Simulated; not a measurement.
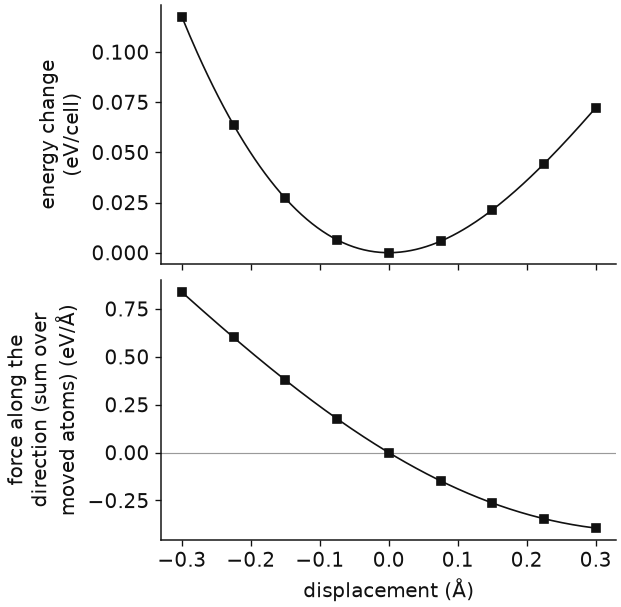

The figure shows the energy change and force along the direction (sum over moved atoms) against displacement for Ti₃Al, space group P-6m2 (No. 187).

Cell as given: a = 2.896 Å, b = 2.896 Å, c = 9.139 Å, α = 90.00°, β = 90.00°, γ = 120.00°; 4 atoms.

How it was computed, with an electronic-structure code: all atoms of one element of a crystal moved along a line, all else fixed, by plane-wave density functional theory with PAW datasets, free energies less that of the undisturbed cell; scalar-relativistic. Level: PBEsol, no spin polarisation.

| setting | value |
| --- | --- |
| wave cutoff | 420 eV |
| k mesh | 18×18×6 |
| occupations | Gaussian |
| smearing width | 0.15 eV |
| k shift | (0, 0, 0) (mesh steps) |
| start | relaxed |
| moved element | Al |
| direction | (0, 1, 0) (Cartesian unit vector) |

Give the values behind the plot as a table.

```json
{"displacement (Å)": "-0.300", "energy change (eV/cell)": "0.1176", "force along the direction (sum over moved atoms) (eV/Å)": "0.84"}
{"displacement (Å)": "-0.225", "energy change (eV/cell)": "0.0637", "force along the direction (sum over moved atoms) (eV/Å)": "0.60"}
{"displacement (Å)": "-0.150", "energy change (eV/cell)": "0.0271", "force along the direction (sum over moved atoms) (eV/Å)": "0.38"}
{"displacement (Å)": "-0.075", "energy change (eV/cell)": "0.0064", "force along the direction (sum over moved atoms) (eV/Å)": "0.18"}
{"displacement (Å)": "0.000", "energy change (eV/cell)": "0.0000", "force along the direction (sum over moved atoms) (eV/Å)": "0.00"}
{"displacement (Å)": "0.075", "energy change (eV/cell)": "0.0057", "force along the direction (sum over moved atoms) (eV/Å)": "-0.15"}
{"displacement (Å)": "0.150", "energy change (eV/cell)": "0.0213", "force along the direction (sum over moved atoms) (eV/Å)": "-0.26"}
{"displacement (Å)": "0.225", "energy change (eV/cell)": "0.0443", "force along the direction (sum over moved atoms) (eV/Å)": "-0.34"}
{"displacement (Å)": "0.300", "energy change (eV/cell)": "0.0722", "force along the direction (sum over moved atoms) (eV/Å)": "-0.39"}
```

Run times: 9 of the runs behind this (PBEsol single point; inputs of 4 atoms) took 15 to 36 s of wall time each (median 36 s), on one thread of Intel Xeon Platinum 8488C (Sapphire Rapids). Launch command: `dft run input.yaml --threads 1 --pin off --max-ram 2560MiB --backend cpu --events-out ev --progress --plain --runs-dir out`. The hosts were shared, and the program was a development build.
